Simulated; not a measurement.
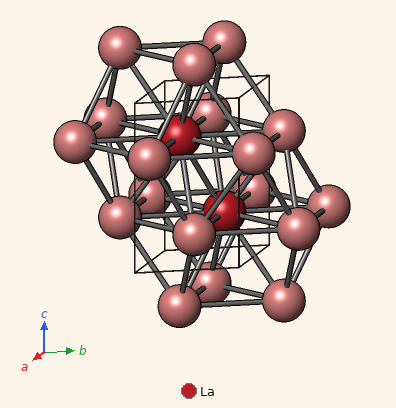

Ball-and-stick drawing of the structure, looking slightly off an axis. The box is the conventional unit cell; atoms on or close to its faces, edges and corners are drawn wherever they repeat. Bonds that leave the box are completed with the atoms at their other ends, in fainter colours.

Cell constants: a = 3.72 Å, b = 3.72 Å, c = 6.02 Å, α = 90.00°, β = 90.00°, γ = 120.00°.

How many atoms belong to the cell?

2 (lanthanum), counting shared atoms by their share.

Give the space group.

P6_3/mmc (No. 194), with La on 2c.

Give the prototype.

Hexagonal close-packed (Mg type).

What is the coordination of La?

Each La has twelve La in an anticuboctahedral arrangement at about 3.7 Å.

How far does the bonding extend?

The bonds build a three-dimensional framework.

Starting structure: a structure as deposited in the Crystallography Open Database. The cell was then strained or its atoms displaced on purpose. It went into a calculation with the program.

Time and hardware: the run behind this (2 atoms in its input) needed 7.3 s of wall time on one thread of Arm Neoverse V1, with a peak memory of 0.41 GiB. The host was shared with other jobs. The program was a development build.
